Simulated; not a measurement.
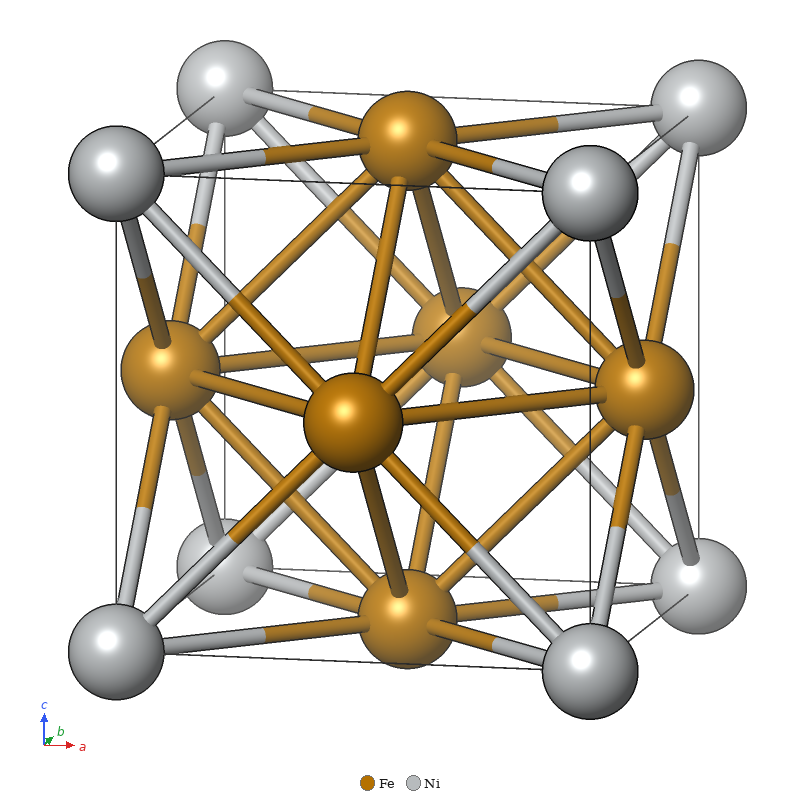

An orthographic ball-and-stick view of the structure, slightly off an axis. Lines trace the edges of the conventional unit cell.

Question: Formula?

Answer: Fe3Ni. The cell holds 3 Fe, 1 Ni, counting shared atoms by their share.

Question: What kind of lattice is this?

Answer: Primitive cubic.

Question: Identify the space group.

Answer: Pm-3m (No. 221), with Fe on 3c and Ni on 1a.

Question: Is the bonded network molecular, chain-like, layered or three-dimensional?

Answer: The bonds build a three-dimensional framework.

Starting structure: a structure listed in the Materials Project. Atoms and cell were optimised with the program, DFT PBE, scalar-relativistic, plane waves, PAW.

The PBE cell relaxation behind this (4 atoms in its input) took 32 s on one thread of AMD EPYC 9R45 (Zen 5). The host was shared with other jobs. The program was a development build.
